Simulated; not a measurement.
## MoTe2: 5 runs along one coordinate

System: MoTe2 (P6₃/mmc, 6 atoms in the cell).
Method: Kohn-Sham DFT of a periodic cell, revPBE, built-in PAW, no spin polarisation.

The 5 runs differ only in the geometry, by an even scaling of the cell at fixed fractional positions. The structure derives from an entry of the Crystallography Open Database.

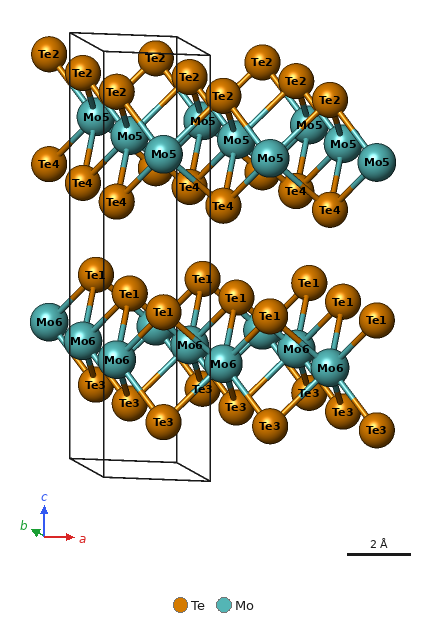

Figure 1. The structure of run 3 (ball-and-stick view of the cell of the calculation, repeated 3 × 3 × 1, seen slightly off an axis; atoms are numbered from 1 in the order of the input).

**Input of run 3**
```yaml
crystal:
  lattice:
    - [3.494587208, 0.0, 0.0]
    - [-1.747293604, 3.0264012979, 0.0]
    - [0.0, 0.0, 13.8798146239]
  atoms:
    - { symbol: Te, position: [0.6666666667, 0.3333333333, 0.379] }
    - { symbol: Te, position: [0.3333333333, 0.6666666667, 0.879] }
    - { symbol: Te, position: [0.6666666667, 0.3333333333, 0.121] }
    - { symbol: Te, position: [0.3333333333, 0.6666666667, 0.621] }
    - { symbol: Mo, position: [0.6666666667, 0.3333333333, 0.75] }
    - { symbol: Mo, position: [0.3333333333, 0.6666666667, 0.25] }
hamiltonian:
  xc: revpbe
  pseudopotentials: { kind: paw }
kpoints:
  mp_grid: { grid: [9, 9, 2] }
scf:
  occupations: { method: fermi_dirac, width: 0.05 }
output:
  forces: true
  stress: true
  eigenvalues: true
```

Command:
```bash
dft run input.yaml --threads 2 --pin off --max-ram 5120MiB --backend cpu --events-out ev --progress --plain --runs-dir out
```

Lattice vectors (Å) and fractional positions of run 3:
```
   3.494587    0.000000    0.000000
  -1.747294    3.026401    0.000000
   0.000000    0.000000   13.879815
Te  0.666667  0.333333  0.379000
Te  0.333333  0.666667  0.879000
Te  0.666667  0.333333  0.121000
Te  0.333333  0.666667  0.621000
Mo  0.666667  0.333333  0.750000
Mo  0.333333  0.666667  0.250000
```

Run 2 differs from it as follows:
```diff
-    - [3.494587208, 0.0, 0.0]
-    - [-1.747293604, 3.0264012979, 0.0]
-    - [0.0, 0.0, 13.8798146239]
+    - [3.470650928, 0.0, 0.0]
+    - [-1.735325464, 3.0056718713, 0.0]
+    - [0.0, 0.0, 13.7847444167]
```

**Results, with one run withheld**

```tsv
run	volume per atom (Å³)	free energy per atom, from the lowest run given (meV)	pressure (GPa)	gap on the mesh (eV)
1	23.467	88.83	11.98	0.76
2	23.966	?	?	?
3	24.466	31.48	6.61	0.79
4	24.965	14.48	4.33	0.80
5	25.963	0.00	0.45	0.82
```

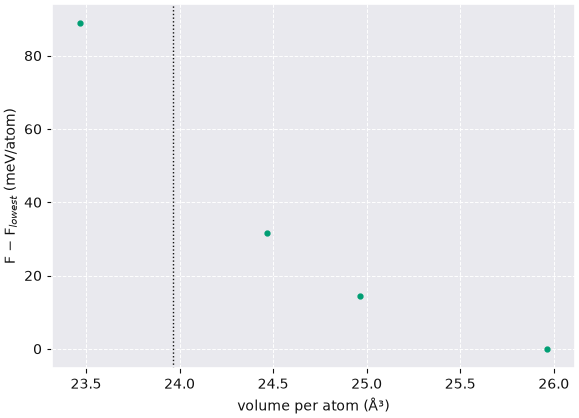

Figure 2. Free energy per atom of the runs given; the dotted line marks run 2.

Fit the runs given and predict run 2.

A quadratic polynomial in V^(−2/3) (the Birch–Murnaghan form), fitted to the 4 runs given, misses them by at most 0.03 meV per atom. With x = V^(−2/3) − 0.11794 Å⁻², it reads F = 22.997 + 10951 x + 1.2957e+06 x² (meV per atom). At run 2 it gives 56.08 meV per atom, and the run itself gives 55.98. The slope of the fit gives a pressure −dF/dV of 9.15 GPa there, and the run prints 9.15 GPa. The fit has no minimum inside this range. The gap on the mesh goes, without turning, from 0.76 eV in run 1 to 0.82 eV in run 5; run 2 has 0.77 eV. These are gaps of this functional on this mesh, which can miss the band edges; they aren't the measured gap.

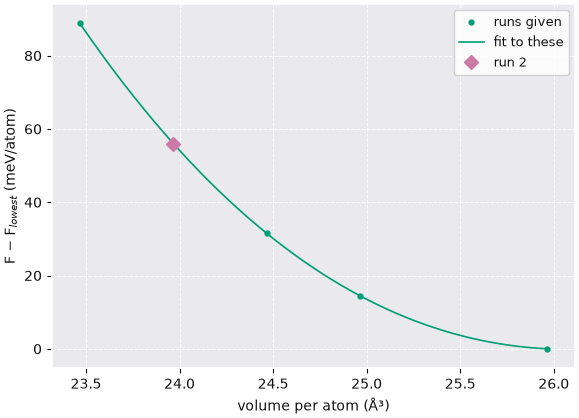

Figure 3. The fit and the withheld run.

**Output, shortened to warnings, some set-up lines, iterations and results (run 2)**
```
Basis set: ecut = 420 eV, 2813 PW (Γ), exchange–correlation on 48×48×192 points (8 copies of the dense FFT grid, shifted against one another)
Symmetry: 24 space group operations
k-points: 24 of 162
Initial density: superposition of atomic densities (neutral atoms: chi_scale 0, normalization atom), corrected by the library's trained network
[...]
SCF iter   1: F=—  HF=-37868.222656 eV  |F-HF|=—  |Δ(HF+E_count)|=         —  Δρ=4.45e-3  dr2=9.14e-3  ethr=1.77e-3  ⟨swp⟩=7.6  Hψ=5315  notcnv=0
SCF iter   2: F=—  HF=-37868.231496 eV  |F-HF|=—  |Δ(HF+E_count)|=   8.84e-3  Δρ=2.58e-3  dr2=2.84e-3  ethr=9.94e-6  ⟨swp⟩=2.0  Hψ=2014  notcnv=0  defer=16
SCF iter   3: F=—  HF=-37868.236374 eV  |F-HF|=—  |Δ(HF+E_count)|=   4.88e-3  Δρ=9.11e-4  dr2=2.06e-3  ethr=3.09e-6  ⟨swp⟩=2.0  Hψ=1839  notcnv=0  defer=6
SCF iter   4: F=—  HF=-37868.236593 eV  |F-HF|=—  |Δ(HF+E_count)|=   2.19e-4  Δρ=1.64e-4  dr2=5.31e-5  ethr=2.23e-6  ⟨swp⟩=2.0  Hψ=1582  notcnv=0  defer=6
SCF iter   5: F=—  HF=-37868.236661 eV  |F-HF|=—  |Δ(HF+E_count)|=   6.76e-5  Δρ=6.89e-5  dr2=7.11e-6  ethr=5.77e-8  ⟨swp⟩=2.0  Hψ=1657  notcnv=0  defer=6
SCF iter   6: F=—  HF=-37868.236674 eV  |F-HF|=—  |Δ(HF+E_count)|=   1.36e-5  Δρ=1.37e-5  dr2=5.89e-7  ethr=7.73e-9  ⟨swp⟩=2.1  Hψ=1730  notcnv=0  defer=6
SCF iter   7: F=-37868.236675 eV  HF=-37868.236675 eV  |F-HF|=4.39e-9  |Δ(HF+E_count)|=   3.78e-7  Δρ=3.50e-6  dr2=2.94e-8  ethr=1.09e-10  ⟨swp⟩=10.1  Hψ=5355  notcnv=0
SCF 1 converged in 7 iterations: F = -37868.236675 eV  dr2 = 2.94e-8
SCF converged after 7 iterations
Free energy (F): -37868.236675 eV
Harris-Foulkes:  -37868.236675 eV  (|F-HF|=4.39e-9)
Internal energy: -37868.236647 eV  (E = F + TS)
E sigma→0 (E₀):  -37868.236661 eV
Entropy (-TS):   -0.000028 eV (-0.005 meV/atom)
Fermi energy:    13.658727 eV
--- Per-component energies (eV) ---
  E_band       = -1077.668190
  E_kinetic    = 1615.124556
  E_local      = -7200.296074  (includes V_loc(G=0)·N_el)
  E_nonlocal   = -956.222774
  E_hartree    = 4075.799511
  E_xc         = -869.150253
  E_vxc        = -880.257422  (∫ρ·V_xc dr)
  E_paw        = -25088.986116  (= ΣΔE_a)
  E_vpaw       = -1807.608404  (= ΣTr[D̂ρ^β])
  E_aug_tail   = -0.000608  (compensation charges beyond the density's cutoff)
  E_ewald      = -9444.262430
  E_core_change = -0.242460  (= ΣΔE_core)
  E_smearing   = -0.000028  (= −TS)
  E_closure    = -0.000000  (closes the sum)
  Σ components = -37868.236675   (vs F -37868.236675, Δ=0.00e0)
--- Forces (eV/Å), atoms counted from 1 ---
  atom   1  Te    -0.00000000    -0.00000000     0.84370321
  atom   2  Te    -0.00000000     0.00000000     0.84370321
  atom   3  Te    -0.00000000    -0.00000000    -0.84370321
  atom   4  Te    -0.00000000     0.00000000    -0.84370321
  atom   5  Mo     0.00000000    -0.00000000    -0.00000000
  atom   6  Mo     0.00000000     0.00000000     0.00000000
  max |Σ_I F_I| component: 1.11e-16 eV/Å
--- Stress (GPa, compression-positive) ---
        8.494999       0.000000      -0.000000
       -0.000000       8.494999       0.000000
       -0.000000       0.000000      10.466811
  P = ⅓ Tr σ = 9.1523 GPa (91.523 kbar)
```

Notes: Points of doubt noted for this run: forces on files of another functional.

Timing: 5 timed runs behind this (revPBE single point; inputs of 6 atoms) took 10 to 26 s of wall time each (median 11 s), on 2 threads of Intel Xeon at 2.5 GHz (Skylake/Cascade Lake). The hosts were shared, and the program was a development build.
